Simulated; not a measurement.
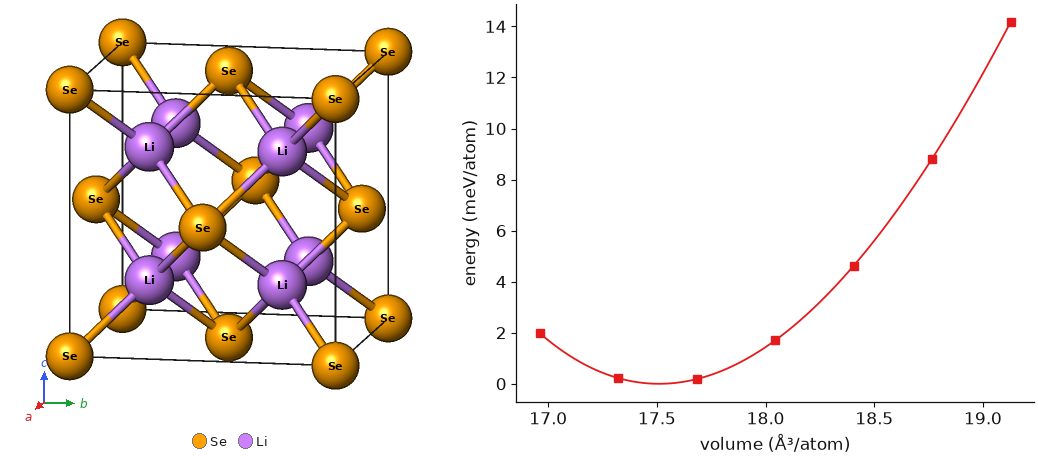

The picture above shows the energy against volume for Li₂Se, space group Fm-3m (No. 225). The conventional cell is drawn beside the plot.

The given structure:
```yaml
crystal:
  lattice:
    - [0.00000, 3.00250, 3.00250]
    - [3.00250, 0.00000, 3.00250]
    - [3.00250, 3.00250, 0.00000]
  atoms:
    - { symbol: Se, position: [0.00000, 0.00000, 0.00000] }
    - { symbol: Li, position: [0.75000, 0.75000, 0.75000] }
    - { symbol: Li, position: [0.25000, 0.25000, 0.25000] }
```

Calculation: plane-wave DFT, no spin polarisation; energies at scaled volumes of the given cell, shape and fractions fixed, counted from the fit's minimum, third-order Birch-Murnaghan fit. Level: PBEsol.

k mesh 8×8×8; occupations Fermi–Dirac; smearing width 0.05 eV; potentials built-in PAW; wave cutoff 420 eV; density cutoff 1680 eV.

This calculation gives: equilibrium volume 17.51 Å³/atom and bulk modulus 35.1 GPa.

Now the level changes from PBEsol to r2SCAN. The second calculation uses wave cutoff 500.0 eV and k mesh 8×8×8. Predict the effect.

The equilibrium volume rises from 17.51 to 17.87 Å³/atom (+2.1 %) and the bulk modulus hardly changes (35.1 and 35.3 GPa).

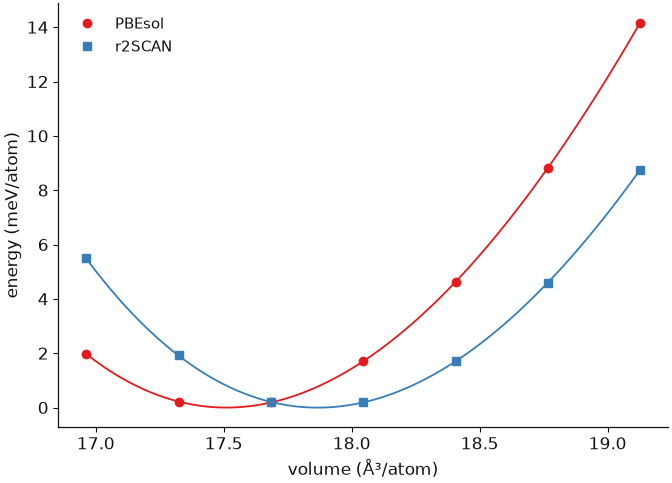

The two results together.

V0 and the bulk modulus come from third-order Birch–Murnaghan fits.

Wall time of the runs with 3 atoms in the input: PBEsol single point (7 runs), 0.78 to 0.86 s each; r2SCAN single point (7 runs), 2 to 2.6 s each; PBEsol equation of state, 5.7 s; r2SCAN equation of state, 16 s. They ran on 2 threads of Arm Neoverse V1. The times give a sense of scale, and aren't a controlled comparison. The hosts were shared, so the times are rough. The program was a development build.
